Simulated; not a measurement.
## ZrO2: single-point calculation

System: ZrO2 (P4₂/nmc, 6 atoms in the cell).
Method: DFT, r2SCAN, plane waves, PAW, no spin polarisation.

The structure derives from an entry of the Crystallography Open Database.

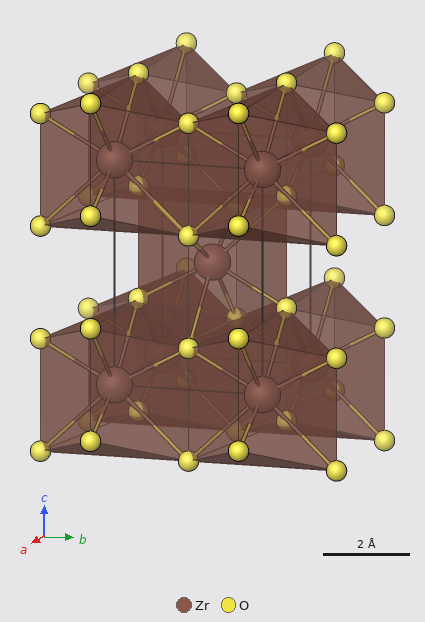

Figure 1. The structure (polyhedral view of the cell of the calculation, seen slightly off an axis; polyhedra are completed across the faces of the cell).

## Input file
```yaml
crystal:
  lattice:
    - [3.6498911918, 0.0, 0.0]
    - [0.0, 3.6498911918, 0.0]
    - [0.0, 0.0, 5.3956847221]
  atoms:
    - { symbol: Zr, position: [0.0, 0.0, 0.0] }
    - { symbol: Zr, position: [0.5, 0.5, 0.5] }
    - { symbol: O, position: [0.0, 0.5, 0.1835423866] }
    - { symbol: O, position: [0.0, 0.5, 0.6835423866] }
    - { symbol: O, position: [0.5, 0.0, 0.3164576134] }
    - { symbol: O, position: [0.5, 0.0, 0.8164576134] }
basis:
  ecutwfc: 500
kpoints:
  mp_grid: { grid: [6, 6, 6] }
hamiltonian:
  xc: r2scan
scf:
  occupations: { method: gaussian, width: 0.02 }
  lower_state_search: standard
output:
  forces: true
  eigenvalues: true
  stress: true
```

Launched with:
```bash
dft run input.yaml --threads 2 --pin off --max-ram 5120MiB --backend cpu --events-out ev --progress --plain --runs-dir out
```

## The program's output
```
Engine: dft, x86_64-unknown-linux-gnu
Pseudopotentials: kind: paw
Pseudopotential: Zr, paw, valence charge 12, recommended cutoff 500 eV (meta_gga), Zr.paw
Pseudopotential: O, paw, valence charge 6, recommended cutoff 500 eV (meta_gga), O.paw
Functional definition: r2SCAN
  parameter k0 = 0.174
  parameter k1 = 0.065
  parameter a1 = 4.9479
  exchange = r2scan_x(k0 = k0, k1 = k1, a1 = a1)
  correlation = r2scan_c
Crystal: 6 atoms, lattice volume = 71.880 Å³
Basis set: ecut = 500 eV, 1819 PW (Γ), exchange–correlation on 108×108×160 points (64 copies of the dense FFT grid, shifted against one another)
Bands: 30, of which v1, the nominal top of the filled ones, is band 24 counted from 1 (23 counted from 0)
Symmetry: 16 space group operations
Space group: P42/nmc (ITA 137), of the structure as read, at distance tolerance 4.2e-5 Å
k-points: 40 of 216
Non-local potential: Zr, projectors of the file, l = 0: 3, l = 1: 2, l = 2: 2, l = 3: 2
Non-local potential: O, projectors of the file, l = 0: 2, l = 1: 2, l = 2: 1
PAW form: soft (Blöchl's): semilocal exchange-correlation on the pseudo side does not see the compensation charge
PAW frozen core: Zr, regenerated for the run's functional (the file was generated under x = pbe(κ = 0.804, μ = 0.2195149727645171), c = pbe(β = 0.06672455060314922))
PAW frozen core: O, regenerated for the run's functional (the file was generated under x = pbe(κ = 0.804, μ = 0.2195149727645171), c = pbe(β = 0.06672455060314922))
PAW one-centre angular grid: Zr, 590 points (default); XC on 160 Gauss nodes
PAW one-centre angular grid: O, 302 points (default); XC on 160 Gauss nodes
Initial density: superposition of atomic densities (neutral atoms: chi_scale 0, normalization atom), corrected by the library's trained network
Initial wavefunctions: pseudopotential atomic-orbital guess
Functional: x = r2scan, c = r2scan; τ floored in thin density (d = 2e-4 eV/Å³)
SCF iter   1: F=-10676.069031 eV  HF=-10676.079751 eV  |F-HF|=1.07e-2  |Δ(HF+E_count)|=         —  Δρ=1.50e-2  dr2=1.99e-1  dr2_τ=3.50e-1  ethr=1.77e-3  ⟨swp⟩=5.9  Hψ=5085  notcnv=0
preconditioner: auto → Resta (q_TF=auto, 2.551 Å⁻¹)  ε∞=3.7  [insulator: Δε(μ)=4.899 eV  Ē_g=17.624 eV  σ=0.020 eV  W_gap=1.00  n_scr=20 (ndim 8)  ℏωp=29.1 eV  f_vac=0.019  D(μ)=0.00/eV (n_scr^D=0)  ε∞_Penn≈3.7]
SCF iter   2: F=-10676.172521 eV  HF=-10676.175229 eV  |F-HF|=2.71e-3  |Δ(HF+E_count)|=   9.55e-2  Δρ=6.68e-3  dr2=1.27e-2  dr2_τ=7.81e-3  ethr=4.14e-4  ⟨swp⟩=2.0  Hψ=2447  notcnv=0  defer=79
SCF iter   3: F=-10676.174511 eV  HF=-10676.175041 eV  |F-HF|=5.30e-4  |Δ(HF+E_count)|=   1.88e-4  Δρ=2.82e-3  dr2=2.96e-3  dr2_τ=3.92e-4  ethr=2.66e-5  ⟨swp⟩=2.1  Hψ=2387  notcnv=0  defer=39
automatic band count: iteration 3 solves 29 bands in place of 30: the levels show a gap, and the empty bands left out lie too high to hold charge; the band table lists the bands solved (type scf.n_extra_bands for more)
SCF iter   4: F=-10676.175089 eV  HF=-10676.175070 eV  |F-HF|=1.91e-5  |Δ(HF+E_count)|=   2.97e-5  Δρ=4.31e-4  dr2=6.43e-5  dr2_τ=1.45e-5  ethr=6.17e-6  ⟨swp⟩=2.2  Hψ=2276  notcnv=0  defer=39
SCF iter   5: F=-10676.175103 eV  HF=-10676.175107 eV  |F-HF|=3.41e-6  |Δ(HF+E_count)|=   3.63e-5  Δρ=1.07e-4  dr2=7.47e-6  dr2_τ=5.01e-7  ethr=1.34e-7  ⟨swp⟩=2.1  Hψ=1965  notcnv=0  defer=39
SCF iter   6: F=-10676.175106 eV  HF=-10676.175107 eV  |F-HF|=5.49e-7  |Δ(HF+E_count)|=   9.72e-8  Δρ=3.19e-5  dr2=7.78e-7  dr2_τ=4.13e-8  ethr=1.56e-8  ⟨swp⟩=2.0  Hψ=1761  notcnv=0  defer=39
SCF iter   7: F=-10676.175107 eV  HF=-10676.175107 eV  |F-HF|=3.03e-8  |Δ(HF+E_count)|=   1.22e-7  Δρ=7.94e-6  dr2=4.89e-8  dr2_τ=1.50e-9  ethr=2.08e-10  ⟨swp⟩=9.4  Hψ=4723  notcnv=0
SCF 1 converged in 7 iterations: F = -10676.175107 eV  dr2 = 4.89e-8
  greatest PAW one-centre occupation: 0.989 electrons in one spin orbital (limit 2), on the Zr atom at site 1 (counted from 0), in its partial waves of l = 1
```

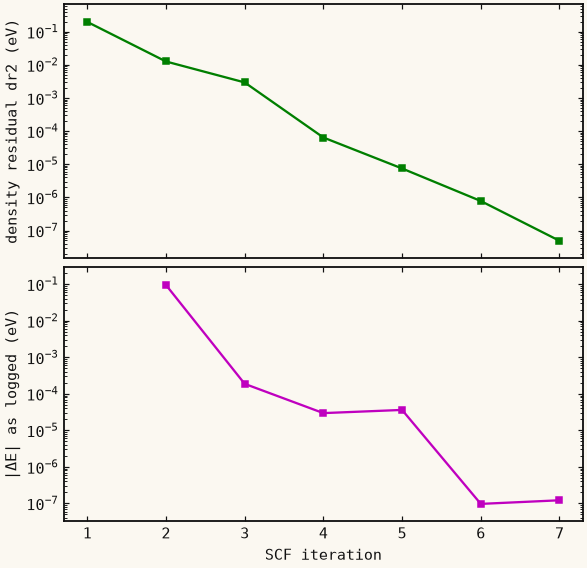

Figure 2. Convergence of the self-consistent field: density residual dr2 and size of the energy change against the SCF iteration. The residual falls at every step.

```
SCF converged after 7 iterations
Free energy (F): -10676.175107 eV
Harris-Foulkes:  -10676.175107 eV  (|F-HF|=3.03e-8)
Internal energy: -10676.175107 eV  (E = F + TS)
E sigma→0 (E₀):  -10676.175107 eV
Fermi energy:    12.058388 eV
--- Per-component energies (eV) ---
  E_band       = -230.562236
  E_kinetic    = 1370.531564
  E_local      = -2461.811694  (includes V_loc(G=0)·N_el)
  E_nonlocal   = 339.232224
  E_hartree    = 811.986923
  E_xc         = -608.747641
  E_vxc        = -849.596477  (∫ρ·V_xc dr)
  E_paw        = -6578.500912  (= ΣΔE_a)
  E_vpaw       = -304.883865  (= ΣTr[D̂ρ^β])
  E_aug_tail   = 0.004058  (compensation charges beyond the density's cutoff)
  E_vtau       = 51.980224  (kinetic-family band-sum trace: ∫τ·v_τ [+ j·A + Jᵃ·Aᵃ] dr)
  E_ewald      = -3548.412382
  E_core_change = -0.457247  (= ΣΔE_core)
  E_smearing   = -0.000000  (= −TS)
  E_closure    = -0.000000  (closes the sum)
  Σ components = -10676.175107   (vs F -10676.175107, Δ=0.00e0)
--- Forces (eV/Å), atoms counted from 1 ---
  atom   1  Zr     0.00000000     0.00000000     0.00000000
  atom   2  Zr     0.00000000     0.00000000    -0.00000000
  atom   3  O      0.00000000     0.00000000    -0.00283611
  atom   4  O      0.00000000     0.00000000    -0.00283611
  atom   5  O      0.00000000     0.00000000     0.00283611
  atom   6  O      0.00000000     0.00000000     0.00283611
  max |Σ_I F_I| component: 8.33e-17 eV/Å
--- Stress (GPa, compression-positive) ---
       -8.806093       0.000000       0.000000
        0.000000      -8.806093       0.000000
        0.000000       0.000000      -8.902870
  P = ⅓ Tr σ = -8.8384 GPa (-88.384 kbar)
--- Band table (eV; the first three rows and the last of 40) ---
  k-point 0: bands = ["-39.2490", "-39.2120", "-16.9850", "-16.5146", "-16.5146", "-16.4839", "-16.4084", "-16.4084", "-8.4292", "-7.3534", "-6.9388", "-6.6804", "5.4290", "5.4312", "5.6743", "5.6743", "7.5747", "7.5747", "8.3578", "8.3578", "8.6953", "9.5500", "9.6914", "9.6914", "14.3494", "14.8622", "15.3365", "15.9186", "16.8018"]
  k-point 1: bands = ["-39.2465", "-39.2145", "-16.9546", "-16.5212", "-16.5076", "-16.5076", "-16.4155", "-16.4155", "-8.3363", "-7.3095", "-7.0564", "-6.7186", "5.5477", "5.7147", "5.7419", "5.7419", "7.2698", "7.2698", "8.3947", "8.6143", "8.6143", "9.1851", "9.7055", "9.7055", "14.4073", "14.9691", "15.2602", "15.8552", "17.0611"]
  k-point 2: bands = ["-39.2398", "-39.2213", "-16.8695", "-16.6198", "-16.4884", "-16.4884", "-16.4349", "-16.4349", "-8.0804", "-7.3503", "-7.1872", "-6.8405", "5.9365", "5.9365", "6.0334", "6.3659", "6.7910", "6.7910", "7.6577", "8.3091", "8.9379", "8.9379", "9.7339", "9.7339", "14.5703", "15.0606", "15.2433", "15.7570", "17.6963"]
  k-point 39: bands = ["-39.2010", "-39.2010", "-16.8828", "-16.8828", "-16.8828", "-16.8828", "-16.5596", "-16.5596", "-6.8230", "-6.8230", "-6.8230", "-6.8230", "5.7539", "5.7539", "6.2264", "6.2264", "8.1185", "8.1185", "8.1185", "8.1185", "8.1239", "8.1239", "9.5774", "9.5774", "15.2416", "15.2416", "16.1101", "16.1101", "16.2582"]
```

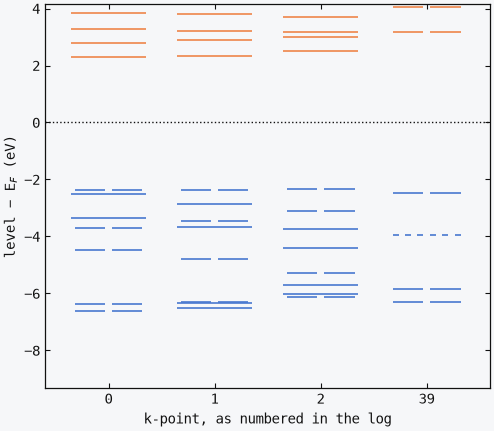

Figure 3. Kohn–Sham levels near the Fermi level (dotted) at the few k-points that the log prints; levels within 0.02 eV of each other stand side by side. Among these points the highest filled and lowest empty levels are 4.62 eV apart; the gap on the full mesh, 4.58 eV, has an edge at a point that isn't printed.

## Summary

- outcome: converged
- space group (tolerance 0.01 Å): P4₂/nmc (137)
- electrons treated: 48
- free energy: −10676.1751 eV
- Fermi energy: 12.058 eV
- gap on the k-point mesh: 4.58 eV
- pressure: −8.84 GPa
- largest force (length of the vector): 0.003 eV/Å
- hardware: 2 threads of AMD EPYC (Zen 5), 32 GiB of memory available, shared host
- wall time: 2.3 s (CPU time 4.3 s)
- peak memory: 0.58 GiB

Settings chosen away from the usual ones: scf.lower_state_search set to standard. The cell is under a tension of 8.8 GPa at this level, so it is not at its equilibrium volume.
